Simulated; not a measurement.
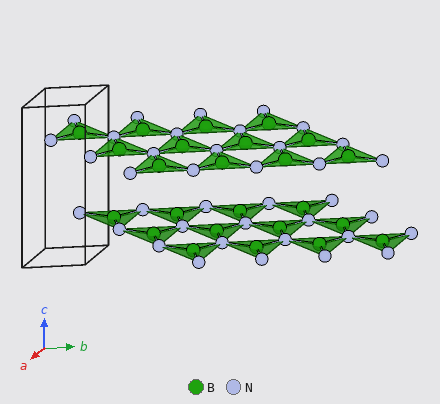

Polyhedra are drawn about B (bonds: B–N below 1.6 Å); other atoms are plain spheres.

System BN (space group P6_3/mmc, No. 194); source of the atomic positions: a calculation's input that goes back to an entry of the Crystallography Open Database (an earlier step may have relaxed or displaced it).

Sharing among the drawn polyhedra:

```
site    polyhedron  corner-sharing neighbours  edge-sharing  face-sharing  bond (Å)
   B  BN3 triangle                          6             0             0      1.45
```

They form layers of corner-sharing triangles parallel to (001).

The PBE+D3(BJ) single point behind this (16 atoms in its input) took 0.73 s (wall time) on 4 threads (processor not recorded). The program was a development build.
